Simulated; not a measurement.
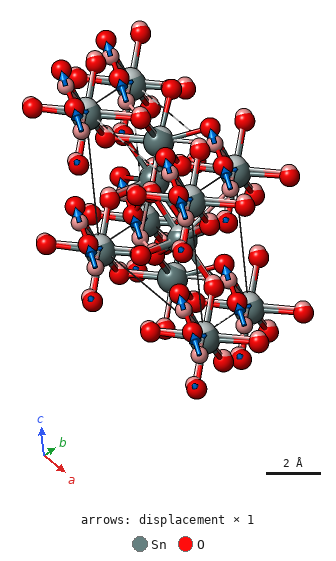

A relaxation of a defect cell of composition Sn$_{4}$O$_{9}$. The starting structure is drawn faded, the final one solid; blue arrows show the displacements, at their true length.

The picture is a ball-and-stick view of the cell of the calculation, seen slightly off an axis.

Case: O interstitial, charge +0, atoms relaxed.

Method: DFT PBE, scalar-relativistic, plane waves, PAW. Set-up: plane-wave cutoff 420 eV; k-point mesh 3 × 3 × 3; occupations gaussian; smearing width 0.02 eV; no spin polarisation; atoms relaxed in a fixed cell; force threshold 0.02 eV/Å; at most 60 steps.

Which element moves most?

Oxygen: up to 1.02 Å, against 0.20 Å for tin.

Describe the change and its energy.

An O atom moves most: 1.02 Å along [−1 1 1]. Largest moves by element: O 1.02 Å, Sn 0.20 Å. The cell stays as it was. Among the contacts that change: O–Sn 2.564 → 3.561 Å, O–Sn 2.567 → 3.166 Å, O–Sn 2.089 → 2.639 Å, O–Sn 2.542 → 2.041 Å. Among the angles between lasting bonds that change: Sn–O–Sn 96.8° → 135.1°, O–Sn–O 132.9° → 161.0°, O–Sn–O 131.3° → 105.1°. Over 14 accepted moves (16 points after the start) the energy falls by 4.084 eV per cell of the calculation. Largest force component: 2.9 eV/Å at the start, 0.0054 eV/Å at the end. The line search rejected the trial step at point 10 of the run, counted from 0. 1 step only repeated the SCF at the same geometry.

Limits of the set-up: the periodic images lie only 5.8 Å apart, so the values are limited by the cell's size.

Cost: the PBE relaxation behind this (13 atoms in its input) needed 3.4 min of wall time on 4 threads of Intel Xeon at 2.5 GHz (Skylake/Cascade Lake), with a peak memory of 0.61 GiB. The command was `dft run input.yaml --threads 4 --pin off --max-ram 10240MiB --backend cpu --events-out ev --progress --plain --runs-dir out`. The host was shared, and the program was a development build.
